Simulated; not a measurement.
# Run report: TiO₂, geometry relaxation (part 3 of 3)

TiO₂ (slab, 18 atoms in the cell); DFT PBEsol, scalar-relativistic, plane waves, PAW, no spin polarisation; cutoff 420 eV, 9×6×1 k-mesh, Gaussian smearing of 0.05 eV. The structure derives from an entry of the Crystallography Open Database. It belongs to a series of runs on one base structure; here: (1 0 0) slab, atoms relaxed.

Geometry of the input (Å; fractional positions):
```
2.9390  0.0000  0.0000
0.0000  4.5912  0.0000
0.0000  0.0000  27.8759
O  0.5000  0.8044  0.2690
O  0.0000  0.3044  0.2870
Ti 0.5000  0.5000  0.3192
O  0.0000  0.6956  0.3514
O  0.5000  0.1956  0.3693
Ti 0.0000  0.0000  0.4015
O  0.5000  0.8044  0.4338
O  0.0000  0.3044  0.4517
Ti 0.5000  0.5000  0.4839
O  0.0000  0.6956  0.5161
O  0.5000  0.1956  0.5340
Ti 0.0000  0.0000  0.5662
O  0.5000  0.8044  0.5985
O  0.0000  0.3044  0.6164
Ti 0.5000  0.5000  0.6486
O  0.0000  0.6956  0.6808
O  0.5000  0.1956  0.6987
Ti 0.0000  0.0000  0.7310
```

Output, continued
```
  k-point 1: bands = ["-56.4840", "-56.4227", "-56.3492", "-55.6683", "-54.7598", "-53.3742", "-33.1378", "-33.0316", "-32.9318", "-32.9138", "-32.8396", "-32.8204", "-32.6760", "-32.6593", "-32.5241", "-32.1545", "-32.0829", "-31.9159", "-31.2566", "-31.1833", "-31.0133", "-29.9181", "-29.8489", "-29.6490", "-18.7983", "-17.9631", "-17.6833", "-17.5133", "-17.1338", "-16.6312", "-16.3395", "-15.8720", "-15.4191", "-14.9845", "-14.2250", "-13.4216", "-5.9873", "-5.4137", "-5.1216", "-4.7190", "-4.6100", "-4.5003", "-4.4148", "-4.0195", "-3.9514", "-3.8871", "-3.8292", "-3.5012", "-3.2251", "-3.1300", "-3.1119", "-2.9117", "-2.6876", "-2.4969", "-2.3582", "-2.2372", "-2.2114", "-2.0092", "-1.6495", "-1.5288", "-1.4533", "-1.3243", "-1.2458", "-0.6962", "-0.5697", "-0.4303", "-0.0607", "0.3165", "0.4440", "0.7543", "1.5723", "1.7209", "1.8009", "2.2998", "2.5674", "2.6840", "3.0364", "3.0632", "3.4831", "3.7074", "3.7567", "4.0528", "4.0575", "4.3206", "4.4322", "4.5470", "4.9375", "5.0221", "5.1193", "5.1840"]
  k-point 2: bands = ["-56.4826", "-56.4226", "-56.3506", "-55.6683", "-54.7598", "-53.3742", "-33.1512", "-33.0371", "-32.9346", "-32.9001", "-32.8382", "-32.8191", "-32.6774", "-32.6590", "-32.5255", "-32.1563", "-32.0826", "-31.9158", "-31.2584", "-31.1830", "-31.0133", "-29.9195", "-29.8489", "-29.6489", "-18.6159", "-17.9457", "-17.7649", "-17.4811", "-17.0927", "-16.7207", "-16.2975", "-15.9429", "-15.3782", "-15.0618", "-14.2100", "-13.4627", "-6.0826", "-5.4222", "-5.1357", "-4.8401", "-4.7029", "-4.5942", "-4.5672", "-4.0811", "-3.9346", "-3.8124", "-3.7639", "-3.5027", "-3.3322", "-3.2178", "-2.9315", "-2.7277", "-2.5444", "-2.4516", "-2.3909", "-2.1899", "-2.1009", "-1.9696", "-1.7301", "-1.4455", "-1.3519", "-1.3240", "-1.0722", "-0.7483", "-0.6275", "-0.3380", "-0.1343", "0.2756", "0.3664", "0.8336", "1.3454", "1.5198", "1.5661", "2.5206", "2.6099", "2.7115", "2.9156", "2.9779", "3.5456", "3.6556", "3.6812", "4.0874", "4.2523", "4.3946", "4.5171", "4.5898", "4.7907", "5.0083", "5.0855", "5.4040"]
  k-point 19: bands = ["-56.4317", "-56.3770", "-56.3086", "-55.6224", "-54.7140", "-53.3268", "-33.4230", "-33.1728", "-33.1141", "-32.9907", "-32.8842", "-32.8637", "-32.8196", "-32.7363", "-32.6171", "-32.4220", "-32.1015", "-31.9853", "-31.5168", "-31.2057", "-31.0829", "-30.1824", "-29.8748", "-29.7330", "-17.9327", "-17.8470", "-17.3997", "-17.2732", "-16.6687", "-16.6188", "-15.9083", "-15.8079", "-15.0788", "-14.8547", "-14.0280", "-13.2294", "-5.7719", "-5.4857", "-5.1978", "-5.1756", "-4.7472", "-4.4304", "-4.1760", "-4.0966", "-4.0717", "-3.8375", "-3.5625", "-3.3657", "-3.2705", "-3.1740", "-3.1160", "-2.9522", "-2.6765", "-2.6315", "-2.5851", "-2.5358", "-2.2719", "-2.1461", "-1.8776", "-1.6640", "-1.5119", "-1.3650", "-1.2686", "-0.8944", "-0.7168", "-0.5857", "-0.0255", "0.2442", "0.6341", "0.8421", "1.0637", "1.5591", "1.7605", "2.5669", "2.8247", "2.9221", "3.0909", "3.2621", "3.3655", "3.4739", "3.5790", "3.9425", "3.9942", "4.1523", "4.2414", "4.3199", "4.5753", "4.8619", "4.9221", "5.0880"]
--- Relaxed structure (23 steps of the walk, 22 accepted, 0 SCFs on fresh bases) ---
  F+E_penalty+E_count = -21591.97084168 eV   max|allowed force component| = 1.572e-2 eV/Å
  atoms:
    - { symbol: O, position: [0.49999999999999994, 0.8094992673938151, 0.26405537116703626] }
    - { symbol: O, position: [6.105575358771228e-18, 0.3396421232764407, 0.27652683477601103] }
    - { symbol: Ti, position: [0.49999999999999994, 0.5192249100987378, 0.3033879699683916] }
    - { symbol: O, position: [2.7163895959690496e-18, 0.711223349530623, 0.3478840580438474] }
    - { symbol: O, position: [0.49999999999999994, 0.20929885358022138, 0.369297615891502] }
    - { symbol: Ti, position: [-8.648581944594707e-19, -0.004986578522811086, 0.38950081273234355] }
    - { symbol: O, position: [0.49999999999999994, 0.7983083933543076, 0.43199772034775563] }
    - { symbol: O, position: [-7.864688180503046e-19, 0.2999041411533892, 0.4584357222468198] }
    - { symbol: Ti, position: [0.49999999999999994, 0.5216588037131535, 0.47566102440614416] }
    - { symbol: O, position: [6.392988806688437e-18, 0.7324217966037998, 0.5161508206033995] }
    - { symbol: O, position: [0.49999999999999994, 0.23443153507893097, 0.5479741907067913] }
    - { symbol: Ti, position: [-3.201408562143773e-19, -0.0018458604290541884, 0.5616297641914151] }
    - { symbol: O, position: [0.49999999999999994, 0.779684528639956, 0.5991469552097403] }
    - { symbol: O, position: [-1.5673917031611518e-17, 0.21406645123315313, 0.6402943258661572] }
    - { symbol: Ti, position: [0.49999999999999994, 0.5158312787874413, 0.6453009629549028] }
    - { symbol: O, position: [-7.653386639168597e-18, 0.6514335437663097, 0.688619752709919] }
    - { symbol: O, position: [0.49999999999999994, 0.1254861923070485, 0.7378090693496621] }
    - { symbol: Ti, position: [7.755637977504703e-18, 0.04471727043453821, 0.703495726728161] }
```

Trajectory as extended XYZ (Å, eV, eV/Å), 6 of the 23 frames kept, from step=1 to step=23
```
18
Lattice="2.9390 0.0000 0.0000 0.0000 4.5912 0.0000 0.0000 0.0000 27.8759" Properties=species:S:1:pos:R:3:forces:R:3 step=1 energy=-21588.14339
O     1.4695    3.6934    7.5000    0.0000  -0.9688   0.9184
O     0.0000    1.3978    7.9999    0.0000   0.8974   0.1943
Ti    1.4695    2.2956    8.8978    0.0000  -0.1095  -2.3242
O     0.0000    3.1935    9.7956    0.0000   0.9585   1.1521
O     1.4695    0.8979   10.2955    0.0000  -0.5733   0.8810
Ti    0.0000    0.0000   11.1934    0.0000  -0.2748  -1.5971
O     1.4695    3.6934   12.0912    0.0000  -0.4827   0.7720
O     0.0000    1.3978   12.5911    0.0000   0.4221   0.7358
Ti    1.4695    2.2956   13.4890    0.0000   0.2154  -1.4681
O     0.0000    3.1935   14.3869    0.0000   0.4513   0.7656
O     1.4695    0.8979   14.8868    0.0000  -0.3953   0.7182
Ti    0.0000    0.0000   15.7846    0.0000  -0.2315  -1.5335
O     1.4695    3.6934   16.6825    0.0000  -0.4453   0.8474
O     0.0000    1.3978   17.1824    0.0000   0.4466   0.8058
Ti    1.4695    2.2956   18.0802    0.0000  -0.1969  -1.9336
O     0.0000    3.1935   18.9781    0.0000   1.2956   2.4367
O     1.4695    0.8979   19.4780    0.0000  -0.5226   1.9912
Ti    0.0000    0.0000   20.3759    0.0000  -0.4863  -3.3616
18
Lattice="2.9390 0.0000 0.0000 0.0000 4.5912 0.0000 0.0000 0.0000 27.8759" Properties=species:S:1:pos:R:3:forces:R:3 step=5 energy=-21590.86209
O     1.4695    3.6735    7.4797    0.0000   0.1188   0.1422
O     0.0000    1.6187    7.6565    0.0000  -0.1417   0.3552
Ti    1.4695    2.3152    8.5533    0.0000   0.0463  -0.3574
O     0.0000    3.1356    9.8228    0.0000  -0.1262  -0.1850
O     1.4695    0.8328   10.2593    0.0000   0.0248   0.0581
Ti    0.0000   -0.0974   10.9310    0.0000   0.1606  -0.1662
O     1.4695    3.6562   12.1277    0.0000   0.0835   0.0415
O     0.0000    1.3716   12.6968    0.0000  -0.0016   0.0887
Ti    1.4695    2.3292   13.2959    0.0000  -0.1200   0.1708
O     0.0000    3.2250   14.4898    0.0000  -0.2465  -0.2842
O     1.4695    0.9294   15.1068    0.0000  -0.0587   0.0419
Ti    0.0000   -0.0573   15.6742    0.0000   0.2976   0.0558
O     1.4695    3.6306   16.8432    0.0000  -0.0310  -0.2554
O     0.0000    1.2670   17.4970    0.0000  -0.3168   0.0685
Ti    1.4695    2.3125   18.0145    0.0000  -0.0557  -0.1491
O     0.0000    3.1398   19.1260    0.0000   0.4499   0.4447
O     1.4695    1.1026   20.0267    0.0000  -0.2219   0.0690
Ti    0.0000    0.0495   20.0877    0.0000   0.1366  -0.1367
18
Lattice="2.9390 0.0000 0.0000 0.0000 4.5912 0.0000 0.0000 0.0000 27.8759" Properties=species:S:1:pos:R:3:forces:R:3 step=10 energy=-21591.47210 accepted=F
O     1.4695    3.7191    7.4319    0.0000  -0.2261   0.1036
O     0.0000    1.4984    7.6928    0.0000   0.0272  -0.0563
Ti    1.4695    2.3082    8.4461    0.0000   0.2116   0.0489
O     0.0000    3.1598    9.7241    0.0000  -0.0137  -0.0875
O     1.4695    0.8716   10.3034    0.0000   0.0173  -0.0796
Ti    0.0000   -0.1098   10.8608    0.0000  -0.0427   0.0707
O     1.4695    3.5766   12.0602    0.0000   0.0329  -0.0535
O     0.0000    1.2737   12.7766    0.0000  -0.0521  -0.0754
Ti    1.4695    2.2877   13.2477    0.0000   0.0406   0.2211
O     0.0000    3.2300   14.4147    0.0000  -0.0982  -0.1110
O     1.4695    0.9390   15.2627    0.0000   0.1449  -0.0978
Ti    0.0000   -0.1231   15.6526    0.0000  -0.1050   0.0560
O     1.4695    3.5419   16.7918    0.0000   0.0598  -0.4378
O     0.0000    1.0152   17.8870    0.0000   1.1662  -2.7079
Ti    1.4695    2.3948   18.1386    0.0000   0.9667  -0.4149
O     0.0000    3.1866   19.1522    0.0000   0.8059   0.6493
O     1.4695    1.2158   20.3409    0.0000  -0.9731  -1.1783
Ti    0.0000    0.4491   19.5047    0.0000  -1.9592   4.1501
18
Lattice="2.9390 0.0000 0.0000 0.0000 4.5912 0.0000 0.0000 0.0000 27.8759" Properties=species:S:1:pos:R:3:forces:R:3 step=14 energy=-21591.93293
O     1.4695    3.6105    7.3436    0.0000   0.0040   0.0207
O     0.0000    1.4662    7.7095    0.0000  -0.0306  -0.0129
Ti    1.4695    2.2889    8.4563    0.0000   0.0489  -0.0015
O     0.0000    3.1808    9.6960    0.0000   0.0215   0.0132
O     1.4695    0.8812   10.2807    0.0000  -0.0621   0.0454
Ti    0.0000   -0.1037   10.8521    0.0000   0.0264  -0.0439
O     1.4695    3.6012   12.0490    0.0000  -0.0119  -0.0067
O     0.0000    1.3129   12.7610    0.0000  -0.0014   0.0042
Ti    1.4695    2.3184   13.2578    0.0000   0.0501  -0.0049
O     0.0000    3.2869   14.3993    0.0000   0.0611   0.0405
O     1.4695    1.0170   15.2091    0.0000  -0.0521   0.0480
Ti    0.0000   -0.0462   15.6268    0.0000  -0.1570   0.0000
O     1.4695    3.6032   16.7531    0.0000  -0.0781   0.1013
O     0.0000    1.0920   17.8813    0.0000   0.0516  -0.0878
Ti    1.4695    2.4680   18.1245    0.0000   0.1603  -0.4035
O     0.0000    3.1474   19.2769    0.0000  -0.1747   0.0363
O     1.4695    0.9668   20.4259    0.0000  -0.0948  -0.0268
Ti    0.0000    0.3429   19.5860    0.0000   0.2416   0.2779
18
Lattice="2.9390 0.0000 0.0000 0.0000 4.5912 0.0000 0.0000 0.0000 27.8759" Properties=species:S:1:pos:R:3:forces:R:3 step=19 energy=-21591.96812
O     1.4695    3.6631    7.3425    0.0000   0.0302  -0.0254
O     0.0000    1.5108    7.6974    0.0000  -0.0128   0.0036
Ti    1.4695    2.3347    8.4432    0.0000   0.0213   0.0238
O     0.0000    3.2364    9.6800    0.0000  -0.0425  -0.0212
O     1.4695    0.9368   10.2802    0.0000  -0.0466  -0.0004
Ti    0.0000   -0.0548   10.8378    0.0000   0.0645   0.0541
O     1.4695    3.6474   12.0343    0.0000   0.0061  -0.0283
O     0.0000    1.3638   12.7694    0.0000  -0.0164  -0.0090
Ti    1.4695    2.3757   13.2513    0.0000   0.0173   0.0320
O     0.0000    3.3481   14.3867    0.0000  -0.0283  -0.0395
O     1.4695    1.0629   15.2451    0.0000   0.0209  -0.0020
Ti    0.0000   -0.0123   15.6384    0.0000  -0.0298   0.0554
O     1.4695    3.6003   16.7155    0.0000  -0.0194   0.0059
O     0.0000    1.0351   17.8832    0.0000   0.0567  -0.0648
Ti    1.4695    2.4227   18.0360    0.0000   0.0020  -0.0829
O     0.0000    3.0461   19.2351    0.0000  -0.0069   0.0176
O     1.4695    0.6561   20.5811    0.0000  -0.0028  -0.0309
Ti    0.0000    0.2615   19.6317    0.0000  -0.0143   0.1120
18
Lattice="2.9390 0.0000 0.0000 0.0000 4.5912 0.0000 0.0000 0.0000 27.8759" Properties=species:S:1:pos:R:3:forces:R:3 step=23 energy=-21591.97084
O     1.4695    3.7166    7.3608    0.0000   0.0048  -0.0057
O     0.0000    1.5594    7.7084    0.0000  -0.0037  -0.0086
Ti    1.4695    2.3839    8.4572    0.0000  -0.0092   0.0028
O     0.0000    3.2654    9.6976    0.0000  -0.0028   0.0012
O     1.4695    0.9609   10.2945    0.0000   0.0052  -0.0038
Ti    0.0000   -0.0229   10.8577    0.0000   0.0157   0.0029
O     1.4695    3.6652   12.0423    0.0000  -0.0107   0.0146
O     0.0000    1.3769   12.7793    0.0000   0.0027   0.0063
Ti    1.4695    2.3951   13.2595    0.0000   0.0077   0.0048
O     0.0000    3.3627   14.3882    0.0000  -0.0094  -0.0136
O     1.4695    1.0763   15.2753    0.0000  -0.0049  -0.0060
Ti    0.0000   -0.0085   15.6559    0.0000  -0.0057   0.0127
O     1.4695    3.5797   16.7017    0.0000  -0.0009   0.0011
O     0.0000    0.9828   17.8488    0.0000   0.0094  -0.0087
Ti    1.4695    2.3683   17.9883    0.0000   0.0089  -0.0093
O     0.0000    2.9909   19.1959    0.0000  -0.0031  -0.0019
O     1.4695    0.5761   20.5671    0.0000   0.0019   0.0009
Ti    0.0000    0.2053   19.6106    0.0000  -0.0060   0.0105
```

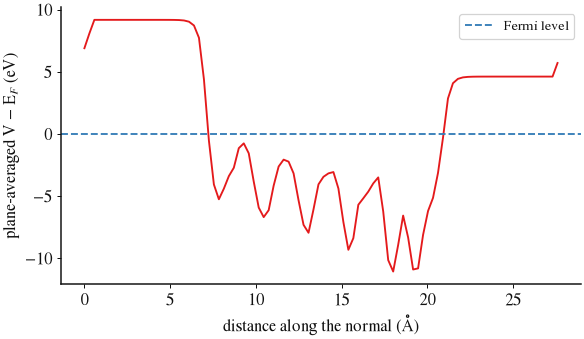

Plane average of the electrostatic potential energy of an electron across the cell, from the Fermi level. The vacuum level lies 4.61 eV above the Fermi level on the upper side and 9.17 eV on the lower.

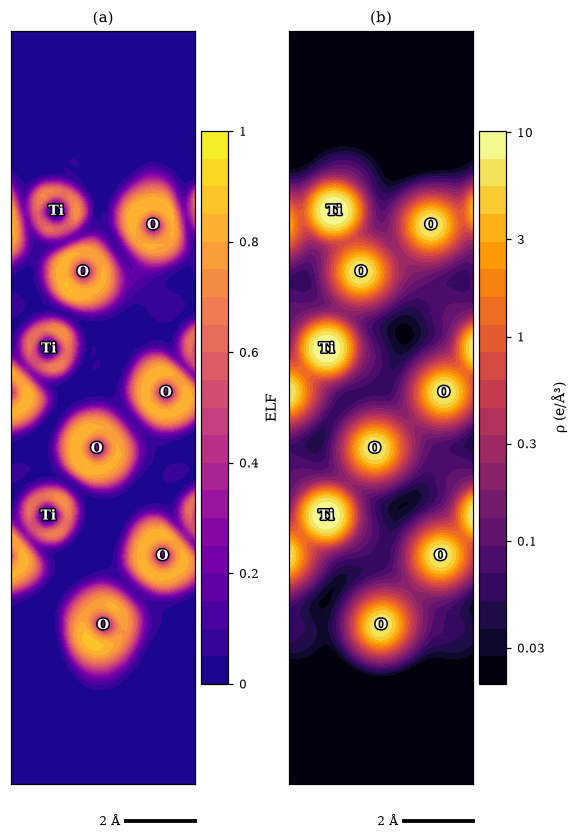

(a) ELF; (b) valence electron density on the (100) plane of the calculation cell, a cut from vacuum to vacuum. Ti–O (1.93 Å): ρ is about 0.76 e/Å³ halfway; the ELF is about 0.20 at the midpoint; no shared pair; the contact is polar. The density dies away to nearly zero in the vacuum. The strong features right at Ti lie inside the PAW spheres (semicore, d or f shells) and say nothing about bonding. The fields are those of the smooth PAW valence density.

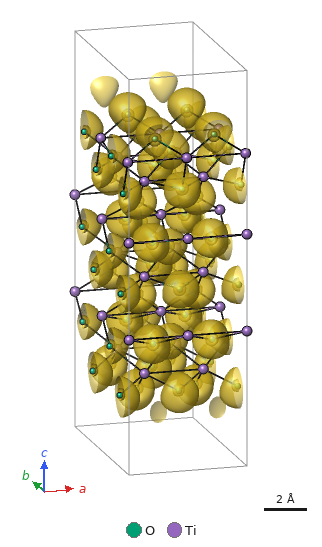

Isosurface of the electron localisation function at 0.65 (yellow), seen slightly off an axis. Core shells and regions of very low density are left out. Sticks mark near contacts. Values along some short contacts: Ti–O (1.73 Å): the ELF is about 0.35 at the midpoint. Ti–Ti (2.94 Å): the ELF is about 0.30 at the midpoint (no shared electron pair).

Timing: the PBEsol relaxation behind this (18 atoms in its input) took 8.3 min of wall time on 2 threads of AMD EPYC 9R45 (Zen 5), with a peak memory of 1.3 GiB. Command: `dft run input.yaml --threads 2 --pin off --max-ram 5120MiB --backend cpu --events-out ev --progress --plain --runs-dir out`. The host was shared, so the time is rough. The program was a development build.
